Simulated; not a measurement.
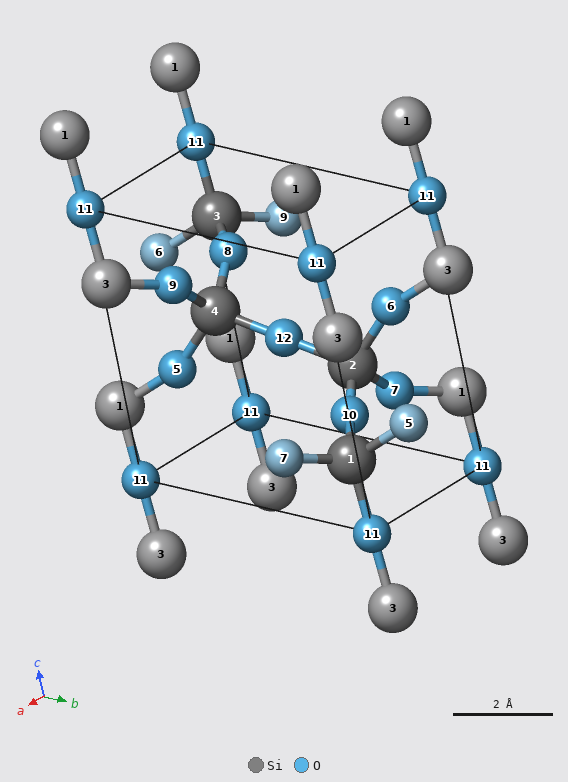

**Figure 1.** The input geometry (ball-and-stick view of the cell of the calculation, set on other vectors, seen slightly off an axis; neighbours outside the cell are drawn fainter; atoms are numbered from 1 in the order of the input). An atom can appear more than once, as a periodic image. Near neighbours in the periodic cell (some may lie outside the picture): Si has 4 O at 1.37 to 1.77 Å; O has 2 Si at 1.37 to 1.77 Å.

## SiO₂: geometry relaxation (part 1 of 3)

SiO₂ (12 atoms in the cell), computed with DFT LDA, scalar-relativistic, plane waves, PAW.

The structure derives from a Materials Project entry. The run did not end well. It belongs to a series of runs on one base structure; here: atom 10 moved 0.30 A; relaxed back. Figures and captions count atoms from 1; the log counts them from 0 in places.

The program's output:
```
Engine: dft, aarch64-unknown-linux-gnu
Pseudopotentials: kind: paw
Pseudopotential: Si, paw, valence charge 4, recommended cutoff 420 eV (normal), Si.paw
Pseudopotential: O, paw, valence charge 6, recommended cutoff 420 eV (normal), O.paw
Functional definition: SPW92
  exchange = slater_x
  correlation = pw_c
Crystal: 12 atoms, lattice volume = 219.880 Å³
Basis set: ecut = 420 eV, 4281 PW (Γ)
Bands: 44, of which v1, the nominal top of the filled ones, is band 32 counted from 1 (31 counted from 0)
Symmetry: 1 space group operations
Space group: P1 (ITA 1), of the structure as read, at distance tolerance 6.0e-5 Å
k-points: 112 of 216 (time reversal used)
Non-local potential: Si, projectors of the file, l = 0: 2, l = 1: 2, l = 2: 2
Non-local potential: O, projectors of the file, l = 0: 2, l = 1: 2, l = 2: 1
PAW form: soft (Blöchl's): semilocal exchange-correlation on the pseudo side does not see the compensation charge
PAW frozen core: Si, regenerated for the run's functional, and the local potential with it (the file was generated under x = pbe(κ = 0.804, μ = 0.2195149727645171), c = pbe(β = 0.06672455060314922))
PAW frozen core: O, regenerated for the run's functional, and the local potential with it (the file was generated under x = pbe(κ = 0.804, μ = 0.2195149727645171), c = pbe(β = 0.06672455060314922))
PAW one-centre angular grid: Si, 110 points (default); XC on 64 Gauss nodes
PAW one-centre angular grid: O, 110 points (default); XC on 64 Gauss nodes
Initial density: superposition of atomic densities (neutral atoms: chi_scale 0, normalization atom), corrected by the library's trained network
Initial wavefunctions: pseudopotential atomic-orbital guess
Functional: x = slater, c = lda
SCF iter   1: F=—  HF=-6888.759973 eV  |F-HF|=—  |Δ(HF+E_count)|=         —  Δρ=1.13e-2  dr2=2.48e-1  ethr=1.77e-3  ⟨swp⟩=7.1  Hψ=26705  notcnv=0  defer=149
preconditioner: auto → Resta (q_TF=auto, 2.221 Å⁻¹)  ε∞=2.5  [insulator: Δε(μ)=5.275 eV  Ē_g=16.115 eV  σ=0.050 eV  W_gap=1.00  n_scr=40 (ndim 8)  ℏωp=20.0 eV  f_vac=0.376  D(μ)=0.00/eV (n_scr^D=0)  ε∞_Penn≈2.5  vacuum switching on, ρ_ref=1.9e-2 e/Å³]
SCF iter   2: F=—  HF=-6888.690771 eV  |F-HF|=—  |Δ(HF+E_count)|=   6.92e-2  Δρ=3.14e-3  dr2=7.01e-3  ethr=3.87e-4  ⟨swp⟩=2.2  Hψ=9254  notcnv=0  defer=629
SCF iter   3: F=—  HF=-6888.688814 eV  |F-HF|=—  |Δ(HF+E_count)|=   1.96e-3  Δρ=1.30e-3  dr2=1.96e-3  ethr=1.10e-5  ⟨swp⟩=2.0  Hψ=6917  notcnv=0  defer=629
SCF iter   4: F=—  HF=-6888.688272 eV  |F-HF|=—  |Δ(HF+E_count)|=   5.42e-4  Δρ=4.15e-4  dr2=2.44e-4  ethr=3.06e-6  ⟨swp⟩=2.0  Hψ=7195  notcnv=0  defer=629
SCF iter   5: F=—  HF=-6888.688206 eV  |F-HF|=—  |Δ(HF+E_count)|=   6.57e-5  Δρ=7.57e-5  dr2=1.29e-5  ethr=3.81e-7  ⟨swp⟩=2.1  Hψ=6912  notcnv=0  defer=629
SCF iter   6: F=—  HF=-6888.688224 eV  |F-HF|=—  |Δ(HF+E_count)|=   1.74e-5  Δρ=1.34e-5  dr2=4.25e-7  ethr=2.02e-8  ⟨swp⟩=2.1  Hψ=6706  notcnv=0  defer=629
SCF iter   7: F=-6888.688224 eV  HF=-6888.688224 eV  |F-HF|=3.11e-8  |Δ(HF+E_count)|=   1.86e-7  Δρ=5.27e-6  dr2=4.58e-8  ethr=1.56e-10  ⟨swp⟩=14.3  Hψ=27834  notcnv=0
SCF 1 converged in 7 iterations: F = -6888.688224 eV  dr2 = 4.58e-8
  greatest PAW one-centre occupation: 0.870 electrons in one spin orbital (limit 2), on the O atom at site 9 (counted from 0), in its partial waves of l = 0
relax step   1: F+E_penalty+E_count = -6888.68822389 eV  Δ(F+E_penalty+E_count) = +0.000e0 eV  max|allowed force component| = 1.545e1 eV/Å  Δτ_max = 0.0000 Å  P = +4.102 GPa  Ω = 219.880 Å³  (7 SCF iters, dr2 threshold 1.00e-7 eV, accepted)
Crystal: 12 atoms, lattice volume = 220.643 Å³
Basis set: ecut = 420 eV, 4291 PW (Γ)
Initial density: handed on by an earlier stage of this run
Initial wavefunctions: those handed on with the density
iter 1 solved again at ethr=3.17e-4 eV; its pass at ethr=3.10e-3 eV (dr2=2.03e-1 eV) is discarded
SCF iter   1: F=—  HF=-6890.023586 eV  |F-HF|=—  |Δ(HF+E_count)|=         —  Δρ=9.89e-3  dr2=2.06e-1  ethr=3.17e-4  ⟨swp⟩=2.9  Hψ=23556  notcnv=0
preconditioner: auto → Resta (q_TF=auto, 2.220 Å⁻¹)  ε∞=2.5  [insulator: Δε(μ)=5.451 eV  Ē_g=16.248 eV  σ=0.050 eV  W_gap=1.00  n_scr=40 (ndim 8)  ℏωp=20.0 eV  f_vac=0.371  D(μ)=0.00/eV (n_scr^D=0)  ε∞_Penn≈2.5  vacuum switching on, ρ_ref=1.9e-2 e/Å³]
SCF iter   2: F=—  HF=-6889.947900 eV  |F-HF|=—  |Δ(HF+E_count)|=   7.57e-2  Δρ=4.03e-3  dr2=2.45e-2  ethr=3.17e-4  ⟨swp⟩=3.2  Hψ=10534  notcnv=0
SCF iter   3: F=—  HF=-6889.938131 eV  |F-HF|=—  |Δ(HF+E_count)|=   9.77e-3  Δρ=9.83e-4  dr2=1.42e-3  ethr=3.82e-5  ⟨swp⟩=2.2  Hψ=8927  notcnv=0
SCF iter   4: F=—  HF=-6889.937803 eV  |F-HF|=—  |Δ(HF+E_count)|=   3.28e-4  Δρ=3.54e-4  dr2=1.42e-4  ethr=2.21e-6  ⟨swp⟩=2.0  Hψ=8508  notcnv=0
SCF iter   5: F=—  HF=-6889.937796 eV  |F-HF|=—  |Δ(HF+E_count)|=   6.96e-6  Δρ=7.95e-5  dr2=7.22e-6  ethr=2.21e-7  ⟨swp⟩=2.1  Hψ=7233  notcnv=0
SCF iter   6: F=-6889.937796 eV  HF=-6889.937797 eV  |F-HF|=7.61e-7  |Δ(HF+E_count)|=   4.21e-7  Δρ=2.65e-5  dr2=1.15e-6  ethr=1.87e-9  ⟨swp⟩=10.8  Hψ=27912  notcnv=0
SCF 2 converged in 6 iterations: F = -6889.937796 eV  dr2 = 1.15e-6
[... from here on the iterations of each SCF are left out, up to the last one ...]
relax step   2: F+E_penalty+E_count = -6889.93779589 eV  Δ(F+E_penalty+E_count) = -1.250e0 eV  max|allowed force component| = 7.682e0 eV/Å  Δτ_max = 0.0902 Å  P = +1.528 GPa  Ω = 220.643 Å³  energy of the carried Pulay correction = -2.733e-3 eV  (6 SCF iters, dr2 threshold 1.20e-6 eV, accepted)
Crystal: 12 atoms, lattice volume = 220.125 Å³
Basis set: ecut = 420 eV, 4299 PW (Γ)
preconditioner: auto → Resta (q_TF=auto, 2.221 Å⁻¹)  ε∞=2.5  [insulator: Δε(μ)=5.441 eV  Ē_g=16.318 eV  σ=0.050 eV  W_gap=1.00  n_scr=40 (ndim 8)  ℏωp=20.0 eV  f_vac=0.369  D(μ)=0.00/eV (n_scr^D=0)  ε∞_Penn≈2.5  vacuum switching on, ρ_ref=1.9e-2 e/Å³]
SCF 3 converged in 7 iterations: F = -6890.566706 eV  dr2 = 6.01e-8
relax step   3: F+E_penalty+E_count = -6890.56670625 eV  Δ(F+E_penalty+E_count) = -6.289e-1 eV  max|allowed force component| = 4.102e-1 eV/Å  Δτ_max = 0.1140 Å  P = +0.371 GPa  Ω = 220.125 Å³  energy of the carried Pulay correction = -8.795e-4 eV  (7 SCF iters, dr2 threshold 1.20e-6 eV, accepted)
Crystal: 12 atoms, lattice volume = 218.126 Å³
Basis set: ecut = 420 eV, 4261 PW (Γ)
preconditioner: auto → Resta (q_TF=auto, 2.224 Å⁻¹)  ε∞=2.5  [insulator: Δε(μ)=5.530 eV  Ē_g=16.355 eV  σ=0.050 eV  W_gap=1.00  n_scr=40 (ndim 8)  ℏωp=20.1 eV  f_vac=0.363  D(μ)=0.00/eV (n_scr^D=0)  ε∞_Penn≈2.5]
SCF 4 converged in 7 iterations: F = -6890.585038 eV  dr2 = 9.47e-8
relax step   4: F+E_penalty+E_count = -6890.58503777 eV  Δ(F+E_penalty+E_count) = -1.833e-2 eV  max|allowed force component| = 1.572e-1 eV/Å  Δτ_max = 0.0980 Å  P = +0.521 GPa  Ω = 218.126 Å³  energy of the carried Pulay correction = +6.316e-3 eV  (7 SCF iters, dr2 threshold 1.20e-6 eV, accepted)
Crystal: 12 atoms, lattice volume = 214.787 Å³
Basis set: ecut = 420 eV, 4195 PW (Γ)
preconditioner: auto → Resta (q_TF=auto, 2.230 Å⁻¹)  ε∞=2.6  [insulator: Δε(μ)=5.587 eV  Ē_g=16.229 eV  σ=0.050 eV  W_gap=1.00  n_scr=40 (ndim 8)  ℏωp=20.3 eV  f_vac=0.350  D(μ)=0.00/eV (n_scr^D=0)  ε∞_Penn≈2.6]
SCF 5 converged in 7 iterations: F = -6890.586020 eV  dr2 = 5.49e-7
relax step   5: F+E_penalty+E_count = -6890.58601966 eV  Δ(F+E_penalty+E_count) = -9.819e-4 eV  max|allowed force component| = 2.064e-1 eV/Å  Δτ_max = 0.1950 Å  P = -1.681 GPa  Ω = 214.787 Å³  energy of the carried Pulay correction = +1.848e-2 eV  (7 SCF iters, dr2 threshold 1.20e-6 eV, rejected (line search))
Crystal: 12 atoms, lattice volume = 216.735 Å³
Basis set: ecut = 420 eV, 4237 PW (Γ)
preconditioner: auto → Resta (q_TF=auto, 2.226 Å⁻¹)  ε∞=2.5  [insulator: Δε(μ)=5.644 eV  Ē_g=16.337 eV  σ=0.050 eV  W_gap=1.00  n_scr=40 (ndim 8)  ℏωp=20.2 eV  f_vac=0.359  D(μ)=0.00/eV (n_scr^D=0)  ε∞_Penn≈2.5  vacuum switching on, ρ_ref=1.9e-2 e/Å³]
SCF 6 converged in 9 iterations: F = -6890.602046 eV  dr2 = 2.16e-10
relax step   6: F+E_penalty+E_count = -6890.60204612 eV  Δ(F+E_penalty+E_count) = -1.701e-2 eV  max|allowed force component| = 4.327e-2 eV/Å  Δτ_max = 0.0975 Å  P = -0.175 GPa  Ω = 216.735 Å³  energy of the carried Pulay correction = +1.136e-2 eV  (9 SCF iters, accepted)
Crystal: 12 atoms, lattice volume = 215.722 Å³
Basis set: ecut = 420 eV, 4209 PW (Γ)
preconditioner: auto → Resta (q_TF=auto, 2.228 Å⁻¹)  ε∞=2.5  [insulator: Δε(μ)=5.636 eV  Ē_g=16.314 eV  σ=0.050 eV  W_gap=1.00  n_scr=40 (ndim 8)  ℏωp=20.2 eV  f_vac=0.357  D(μ)=0.00/eV (n_scr^D=0)  ε∞_Penn≈2.5]
SCF 7 converged in 7 iterations: F = -6890.607872 eV  dr2 = 9.61e-9
relax step   7: F+E_penalty+E_count = -6890.60787234 eV  Δ(F+E_penalty+E_count) = -5.826e-3 eV  max|allowed force component| = 7.088e-2 eV/Å  Δτ_max = 0.0289 Å  P = -0.072 GPa  Ω = 215.722 Å³  energy of the carried Pulay correction = +1.506e-2 eV  (7 SCF iters, dr2 threshold 1.56e-7 eV, accepted)
Crystal: 12 atoms, lattice volume = 214.826 Å³
Basis set: ecut = 420 eV, 4207 PW (Γ)
preconditioner: auto → Resta (q_TF=auto, 2.230 Å⁻¹)  ε∞=2.5  [insulator: Δε(μ)=5.653 eV  Ē_g=16.332 eV  σ=0.050 eV  W_gap=1.00  n_scr=40 (ndim 8)  ℏωp=20.3 eV  f_vac=0.355  D(μ)=0.00/eV (n_scr^D=0)  ε∞_Penn≈2.5  vacuum switching on, ρ_ref=1.9e-2 e/Å³]
SCF 8 converged in 7 iterations: F = -6890.618001 eV  dr2 = 1.16e-8
relax step   8: F+E_penalty+E_count = -6890.61800087 eV  Δ(F+E_penalty+E_count) = -1.013e-2 eV  max|allowed force component| = 3.478e-2 eV/Å  Δτ_max = 0.0953 Å  P = +0.125 GPa  Ω = 214.826 Å³  energy of the carried Pulay correction = +1.834e-2 eV  (7 SCF iters, dr2 threshold 3.14e-7 eV, accepted)
Crystal: 12 atoms, lattice volume = 214.474 Å³
Basis set: ecut = 420 eV, 4201 PW (Γ)
preconditioner: auto → Resta (q_TF=auto, 2.230 Å⁻¹)  ε∞=2.5  [insulator: Δε(μ)=5.640 eV  Ē_g=16.311 eV  σ=0.050 eV  W_gap=1.00  n_scr=40 (ndim 8)  ℏωp=20.3 eV  f_vac=0.353  D(μ)=0.00/eV (n_scr^D=0)  ε∞_Penn≈2.5  vacuum switching on, ρ_ref=1.9e-2 e/Å³]
SCF 9 converged in 7 iterations: F = -6890.621793 eV  dr2 = 4.16e-9
relax step   9: F+E_penalty+E_count = -6890.62179312 eV  Δ(F+E_penalty+E_count) = -3.792e-3 eV  max|allowed force component| = 3.170e-2 eV/Å  Δτ_max = 0.0699 Å  P = -0.109 GPa  Ω = 214.474 Å³  energy of the carried Pulay correction = +1.963e-2 eV  (7 SCF iters, dr2 threshold 1.22e-7 eV, accepted)
Crystal: 12 atoms, lattice volume = 214.197 Å³
Basis set: ecut = 420 eV, 4203 PW (Γ)
preconditioner: auto → Resta (q_TF=auto, 2.231 Å⁻¹)  ε∞=2.5  [insulator: Δε(μ)=5.650 eV  Ē_g=16.322 eV  σ=0.050 eV  W_gap=1.00  n_scr=40 (ndim 8)  ℏωp=20.3 eV  f_vac=0.352  D(μ)=0.00/eV (n_scr^D=0)  ε∞_Penn≈2.5  vacuum switching on, ρ_ref=1.9e-2 e/Å³]
SCF 10 converged in 6 iterations: F = -6890.623075 eV  dr2 = 2.35e-8
relax step  10: F+E_penalty+E_count = -6890.62307453 eV  Δ(F+E_penalty+E_count) = -1.281e-3 eV  max|allowed force component| = 9.526e-3 eV/Å  Δτ_max = 0.0179 Å  P = +0.019 GPa  Ω = 214.197 Å³  energy of the carried Pulay correction = +2.065e-2 eV  (6 SCF iters, dr2 threshold 6.28e-8 eV, accepted)
Initial wavefunctions: pseudopotential atomic-orbital guess (no wavefunctions were taken with the density)
preconditioner: auto → Resta (q_TF=auto, 2.231 Å⁻¹)  ε∞=2.5  [insulator: Δε(μ)=5.646 eV  Ē_g=16.319 eV  σ=0.050 eV  W_gap=1.00  n_scr=40 (ndim 8)  ℏωp=20.3 eV  f_vac=0.353  D(μ)=0.00/eV (n_scr^D=0)  ε∞_Penn≈2.5  vacuum switching on, ρ_ref=1.9e-2 e/Å³]
SCF 11 converged in 6 iterations: F = -6890.608308 eV  dr2 = 1.29e-11
relax step  11: F+E_penalty+E_count = -6890.60830812 eV  Δ(F+E_penalty+E_count) = +1.477e-2 eV  max|allowed force component| = 1.004e-2 eV/Å  Δτ_max = 0.0000 Å  P = -0.102 GPa  Ω = 214.197 Å³  stress off target by 1.76e-1 GPa  SCF on the basis re-selected at this cell (its energy is not comparable with the rows above)  (6 SCF iters)
basis re-selected at this cell: Δ(F+E_penalty+E_count) = +1.477e-2 eV, ΔP = -0.121 GPa vs the last step (what re-selecting the basis moved, of the pressure what is left beyond the Pulay correction that the steps carried, after the strain that the cell walked since its last selection, with what the two solves' SCF thresholds leave and, on support functions, any second-order correction that the steps lacked; it is no measure of the basis error at this ecutwfc). This SCF's stress stands 1.76e-1 GPa from its target on what of the cell is left free (relax.cell.stress_tol is 1.00e-1 GPa) and its largest allowed force component is 1.00e-2 eV/Å (relax.f_tol is 1.00e-2 eV/Å): not within both, so this SCF does not close the relaxation
Crystal: 12 atoms, lattice volume = 213.423 Å³
Basis set: ecut = 420 eV, 4219 PW (Γ)
preconditioner: auto → Resta (q_TF=auto, 2.232 Å⁻¹)  ε∞=2.6  [insulator: Δε(μ)=5.663 eV  Ē_g=16.332 eV  σ=0.050 eV  W_gap=1.00  n_scr=40 (ndim 8)  ℏωp=20.3 eV  f_vac=0.350  D(μ)=0.00/eV (n_scr^D=0)  ε∞_Penn≈2.6  vacuum switching on, ρ_ref=1.9e-2 e/Å³]
SCF 12 converged in 7 iterations: F = -6890.612960 eV  dr2 = 3.39e-9
relax step  12: F+E_penalty+E_count = -6890.61296041 eV  Δ(F+E_penalty+E_count) = -4.652e-3 eV  max|allowed force component| = 6.802e-3 eV/Å  Δτ_max = 0.0450 Å  P = -0.012 GPa  Ω = 213.423 Å³  energy of the carried Pulay correction = +2.801e-3 eV  (7 SCF iters, dr2 threshold 7.71e-8 eV, accepted)
```

Cost: the LDA cell relaxation behind this (12 atoms in its input) was stopped at its time limit after 13 min of wall time on 2 threads of Arm Neoverse V2, with a peak memory of 1.1 GiB. The command was `dft run input.yaml --threads 2 --pin off --max-ram 5120MiB --backend cpu --events-out ev --progress --plain --runs-dir out`. The host was shared with other jobs. The program was a development build.
